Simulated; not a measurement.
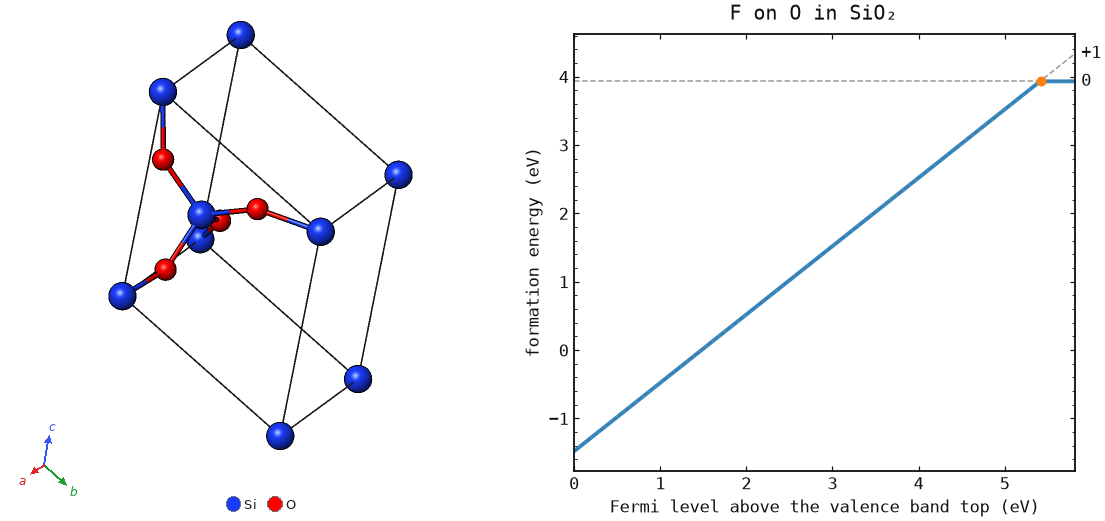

The figure shows the formation energy of each charge state against the Fermi level for F on O in SiO₂. The thick line follows the lowest charge state; the axis spans the host's computed gap. The cell is drawn beside the plot.

Cell as given: a = 5.085 Å, b = 5.085 Å, c = 5.085 Å, α = 121.34°, β = 121.34°, γ = 87.69°; 6 atoms.

Calculation: plane-wave DFT with PAW datasets, no spin-orbit coupling: charge states of a defect in a supercell, each relaxed, energies with the Fermi level at the host's valence band top, point-charge and alignment terms added, levels over that top; states with a carrier in a band of the host get no energy and no level, and a charge is named only where none of them lies lower; host gap over the whole zone. Level: PBEsol.

- host atoms in supercell: 24
- wave cutoff: 420 eV
- k mesh: 2×2×2
- k shift: (0.5, 0.5, 0.5) (mesh steps)
- xc grid: 2
- gaussian smearing: 0.02 eV
- start displacement: 0 Å
- electrons started on: no chosen atoms
- host gap: 5.817 eV

Q: At which Fermi levels does the stable charge change?

A: The stable charge changes at 5.42 eV (+1/0) above the valence band top.

Q: Which charge is stable in p-type, intrinsic and n-type conditions?

A: Of the charges run, the lowest is +1 at the valence band top, +1 at mid-gap and 0 at the conduction band bottom, 5.82 eV higher.

Q: What is the formation energy at mid-gap?

A: With the Fermi level at mid-gap the formation energy is 1.4 eV against the elements' standard states.

Keep in mind: no random start, atoms held to the supercell's symmetry; potential alignment in doubt; small supercell.

Wall-clock times with 24 atoms in the input: PBEsol single point, 1.2 s; PBEsol relaxation (2 runs), 16 to 49 s each. They ran on 8 threads of Arm Neoverse V1. Launch command: `dft run input.yaml --threads 8 --pin off --max-ram 16384MiB --backend cpu --events-out ev --progress --plain --runs-dir out`. Each time covers all that its run computed. The machines were shared, and the program was a development build.
